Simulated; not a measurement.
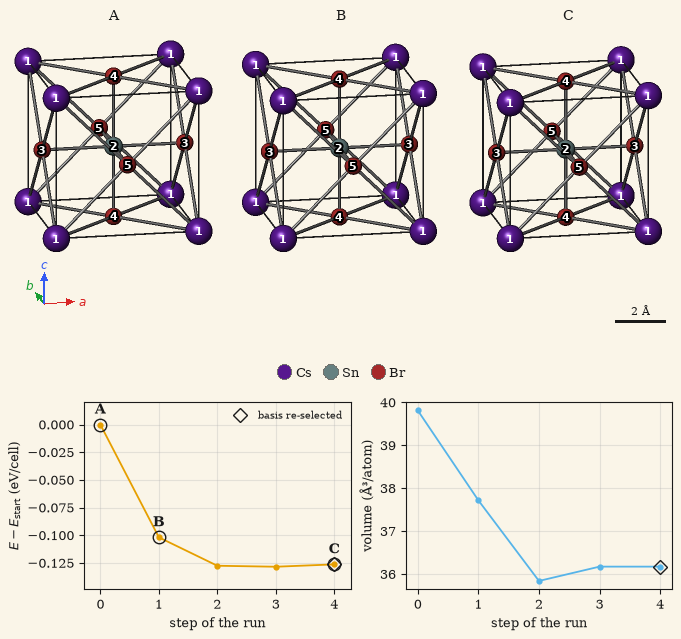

Frames of a relaxation of a crystal of CsSnBr$_{3}$ (set up in Pm-3m), marked on the history of the run. Style: ball-and-stick. Shown: the cell of the calculation, slightly off an axis.

The run lets cell and atoms move.

Theory: Kohn-Sham DFT of a periodic cell, LDA, built-in PAW.

Input file:
```yaml
crystal:
  lattice:
    - [5.83900561, 0.0, 0.0]
    - [0.0, 5.83900561, 0.0]
    - [0.0, 0.0, 5.83900561]
  atoms:
    - { symbol: Cs, position: [0.0, 0.0, 0.0] }
    - { symbol: Sn, position: [0.5, 0.5, 0.5] }
    - { symbol: Br, position: [0.0, 0.5, 0.5] }
    - { symbol: Br, position: [0.5, 0.5, 0.0] }
    - { symbol: Br, position: [0.5, 0.0, 0.5] }
hamiltonian:
  xc: lda
  pseudopotentials: { kind: paw }
kpoints:
  mp_grid: { grid: [5, 5, 5] }
scf:
  occupations: { method: fermi_dirac, width: 0.05 }
output:
  forces: true
  stress: true
relax:
  f_tol: 0.01
  max_steps: 40
  cell: { stress_tol: 0.05 }
```

Run as
```bash
dft run input.yaml --threads 2 --pin off --max-ram 5632MiB --backend cpu --events-out ev --progress --plain --runs-dir out
```

> Describe the path.

The energy falls by 0.126 eV per cell of the calculation in 3 accepted moves (4 points after the start). All forces vanish by symmetry, so only the cell relaxes. Pressure: −2.02 GPa at the start and −0.02 GPa at the end. At 1 point the geometry stayed and the basis and grid were re-selected for the new cell (energy shift of 2.1 meV per cell of the calculation at most each time). The atoms keep their places relative to the cell (all moves are under 0.005 Å). Cell: a = b = c 5.839 → 5.655 Å (−3.1 %). Volume −9.1 %. Among the contacts that change: Cs1–Br3 4.129 → 3.999 Å, Sn2–Br3 2.920 → 2.828 Å. The space group stays Pm-3m (No. 221). Cost: 5 s on 2 threads of Intel(R) Xeon(R) Platinum 8488C (Sapphire Rapids), with other jobs on the host, peak memory 0.5 GiB. Energy changes below include the shifts from bases selected anew. From step 0 to 1: volume −5.3 %, energy −0.102 eV per cell of the calculation. From step 1 to 4: volume −4.1 %, energy −24.4 meV per cell of the calculation.

```
step  E − E(0), meV/atom  pressure, GPa  volume, Å³/atom                      note
   0                0.00          -2.02           39.815                          
   1              -20.36          -1.01           37.720                          
   2              -25.50           0.23           35.842                          
   3              -25.68          -0.02           36.175                          
   4              -25.25          -0.02           36.175  same geometry, new basis
```
